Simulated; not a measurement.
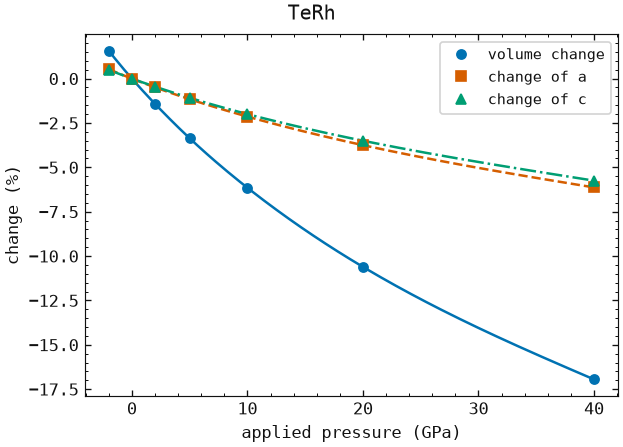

The picture above shows the volume change, change of a and change of c against applied pressure for TeRh, space group P6_3/mmc (No. 194).

Cell as given: a = 4.020 Å, b = 4.020 Å, c = 5.709 Å, α = 90.00°, β = 90.00°, γ = 120.00°; 4 atoms.

How it was computed, with an electronic-structure code: volume, enthalpy and cell of a crystal along a series of hydrostatic pressures at zero temperature, keeping its symmetry; changes are against the given cell; the k mesh follows the cell and the gap; plane waves with PAW datasets, Γ-centred k mesh. Level: r2SCAN, no spin polarisation.

wave cutoff 500 eV; occupations Gaussian; k mesh at zero pressure 12×12×8; smearing width at zero pressure 0.1 eV.

The change of b equals the change of a.

How does the volume change vary with applied pressure?

It falls from 1.57 % at applied pressure −2 GPa to −16.95 % at 40 GPa.

How does the change of a vary with applied pressure?

It falls from 0.53 % at applied pressure −2 GPa to −6.13 % at 40 GPa.

Time and hardware: 7 timed runs behind this (inputs of 4 atoms) took 2.2 to 3.9 min of wall time each (median 2.9 min), on one thread of Arm Neoverse V1. Of these: r2SCAN cell relaxation, 3.9 min. The hosts were shared, so the times are rough. The program was a development build.
